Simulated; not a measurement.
AlIr: several calculations on one system

## 1. Relaxation

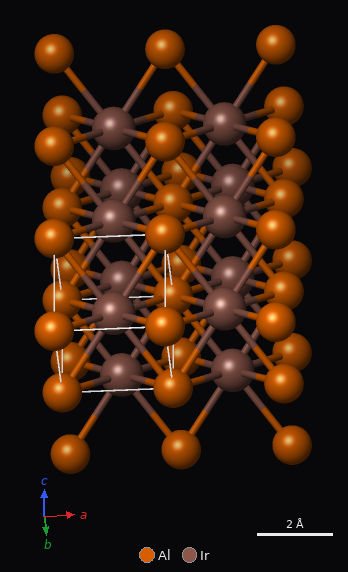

This is the input geometry for a relaxation of solid AlIr (set up in Pm-3m). A ball-and-stick model of the cell of the calculation, repeated 2 × 2 × 3 with one cell outlined, seen from a free direction.

Theory: DFT PBE, scalar-relativistic, plane waves, PAW.

The input:
```yaml
crystal:
  lattice:
    - [2.99455485, 0.0, 0.0]
    - [0.0, 2.99455485, 0.0]
    - [0.0, 0.0, 2.99455485]
  atoms:
    - { symbol: Al, position: [0.0, 0.0, 0.0] }
    - { symbol: Ir, position: [0.5, 0.5, 0.5] }
basis:
  ecutwfc: 420
kpoints:
  mp_grid: { grid: [14, 14, 14] }
hamiltonian:
  xc: pbe
scf:
  occupations: { method: gaussian, width: 0.1 }
output:
  forces: true
  stress: true
  eigenvalues: true
relax:
  adjacent_minimum: "off"
  f_tol: 0.005
  max_steps: 80
  cell: { stress_tol: 0.05 }
```

> What does the optimiser find from here?

Over 3 accepted moves (4 points after the start) the energy falls by 4.4 meV per atom. All forces vanish by symmetry, so only the cell relaxes. The pressure goes from 5.08 to 0.00 GPa. The SCF was repeated once at an unchanged geometry on a basis and grid sized afresh for the cell, which shifted the energy by 0.1 meV per atom at most. No atom moves by more than 0.005 Å relative to the cell. The drawn cell changes as follows: a = b = c 2.995 → 3.016 Å (+0.7 %); the volume changes by +2.1 %. Among the contacts that change: Al1–Ir2 2.593 → 2.612 Å. The space group stays Pm-3m (No. 221).

History of the run:

```tsv
step	E − E(0), meV/atom	pressure, GPa	volume, Å³/atom	note
0	0.00	5.08	13.427	
1	-3.43	-2.08	13.840	
2	-4.32	-0.08	13.717	
3	-4.32	0.00	13.712	
4	-4.45	0.00	13.712	same geometry, new basis
```

## 2. Relaxation

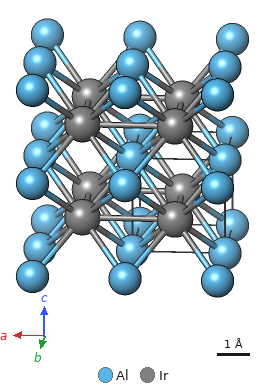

Starting structure of solid AlIr (set up in P4/mmm). The picture is a ball-and-stick view of the cell of the calculation, repeated 2 × 2 × 2 with one cell outlined, seen from a free direction.

Case: uniaxial strain along c of +4.0 %; a, b and atoms relaxed.

Theory: DFT PBE, scalar-relativistic, plane waves, PAW.

Input file:
```yaml
crystal:
  lattice:
    - [2.9855010838, 0.0, 0.0]
    - [0.0, 2.9855010838, 0.0]
    - [0.0, 0.0, 3.1362839668]
  atoms:
    - { symbol: Al, position: [0.0, 0.0, 0.0] }
    - { symbol: Ir, position: [0.5, 0.5, 0.5] }
basis:
  ecutwfc: 420
kpoints:
  mp_grid: { grid: [14, 14, 14] }
hamiltonian:
  xc: pbe
scf:
  occupations: { method: gaussian, width: 0.1 }
output:
  forces: true
  stress: true
  eigenvalues: true
relax:
  adjacent_minimum: "off"
  f_tol: 0.008
  max_steps: 40
  cell: { stress_tol: 0.05, fix: [c, angles] }
```

Q: Where does the relaxation end?

A: The energy falls by 2.4 meV per cell of the calculation in 2 accepted moves (3 points after the start). All forces vanish by symmetry, so only the cell relaxes. Pressure: −3.76 GPa at the start and −1.44 GPa at the end. The SCF was repeated once at an unchanged geometry on a basis and grid sized afresh for the cell, which shifted the energy by 0.1 meV per cell of the calculation at most. The atoms keep their places relative to the cell (all moves are under 0.005 Å). The volume changes by −1.0 %, with a = b 2.986 → 2.970 Å (−0.5 %), c unchanged at 3.136 Å. Among the contacts that change: Ir2–Ir2 2.986 → 2.970 Å, Al1–Ir2 2.630 → 2.621 Å. The space group stays P4/mmm (No. 123). The run took of the order of 26 core-seconds on a shared host.

## 3. Series

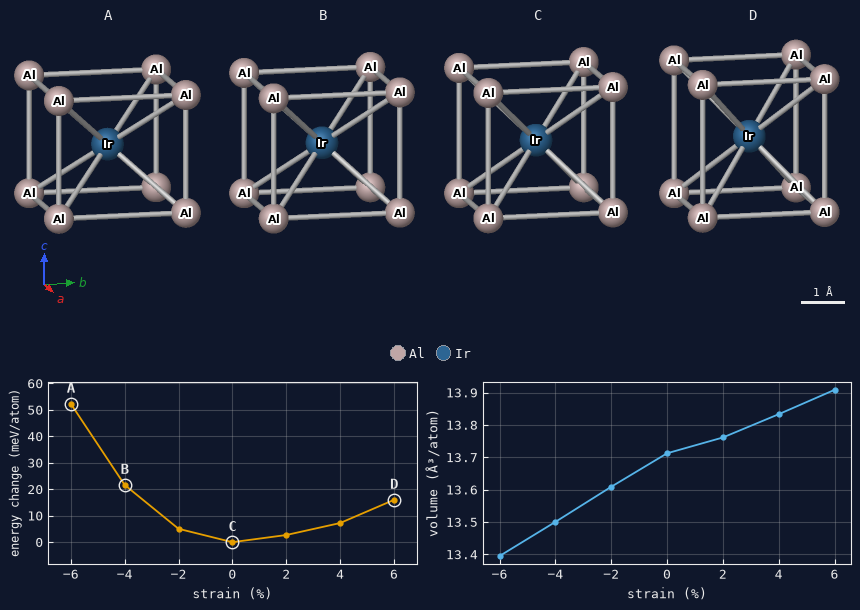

Members of a series of calculations on crystalline AlIr (set up in Pm-3m), marked on the first curve. A ball-and-stick model of the cell of the calculation, seen slightly off an axis.

Level of theory: DFT PBE, scalar-relativistic, plane waves, PAW. Set-up: plane-wave cutoff 420 eV; k-point mesh 14 × 14 × 14; occupations gaussian; smearing width 0.1 eV; no spin polarisation.

### Describe the series.

Uniaxial strain along c; a, b and atoms relaxed. A (strain −6.0 %): energy change 52.3 meV/atom, volume 13.40 Å³ per atom. B (strain −4.0 %): energy change 21.6 meV/atom, volume 13.50 Å³ per atom. C (strain 0.0 %): energy change 0.0 meV/atom, volume 13.71 Å³ per atom. D (strain 6.0 %): energy change 16.0 meV/atom, volume 13.91 Å³ per atom. The rest compares A with D. The drawn cell changes as follows: a = b 3.074 → 2.950 Å (−4.0 %), c 2.835 → 3.197 Å (+12.8 %); the volume changes by +3.8 %. Near-neighbour distances before and after: Al–Al 2.835 → 3.197 Å, Ir–Ir 2.835 → 3.197 Å, Al–Al 3.074 → 2.950 Å.
